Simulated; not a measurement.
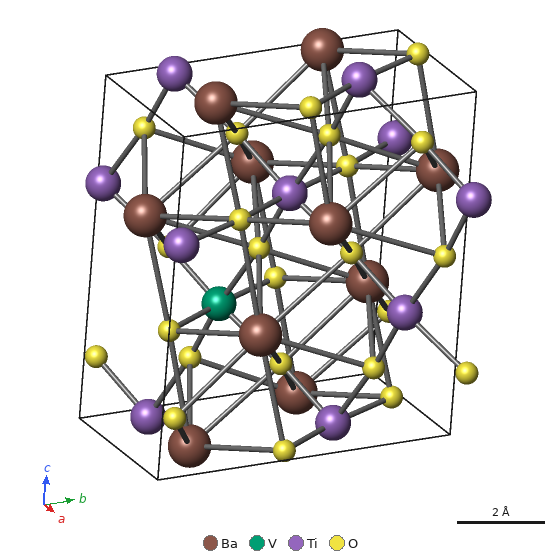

Crystal structure, ball-and-stick style, seen from a general direction. The edges of the supercell are marked. The host is BaTiO3, in a cell of 30 sites, and the cell is neutral.

Question: Identify the point defect.

Answer: Vanadium on a titanium site (a substitutional impurity). It is bonded to six O in a distorted octahedral arrangement at about 1.8 to 2.1 Å.

Setup: unnamed code, DFT PBEsol, scalar-relativistic, plane waves, PAW; an energy cutoff of 420 eV, a 2×2×2 grid in reciprocal space, Gaussian smearing of 0.02 eV, collinear spins.

Question: Is there a net moment in the defective cell?

Answer: Yes, 1.0 μB in the cell.

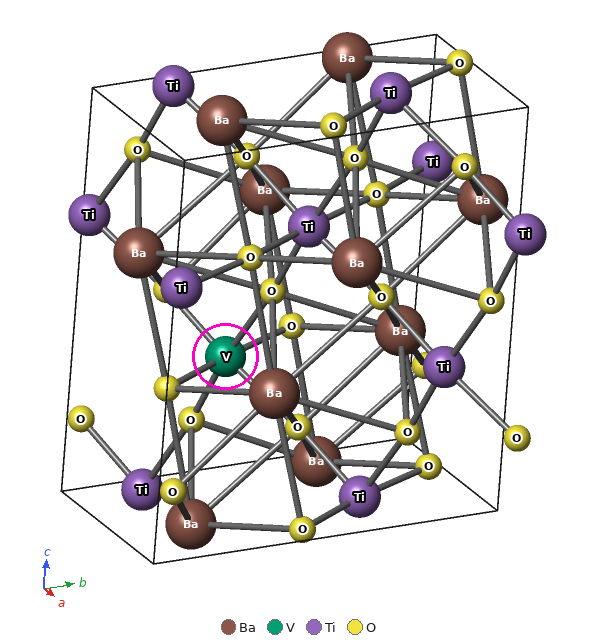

The same cell with a ring at the defect's site.

The atoms were relaxed in the host's cell with DFT PBEsol, scalar-relativistic, plane waves, PAW.

The PBEsol relaxation behind this (30 atoms in its input) took 1.9 min of wall time on 8 threads of Arm Neoverse V1, with a peak memory of 1.8 GiB. The machine was shared, so the time is rough. The program was a development build.
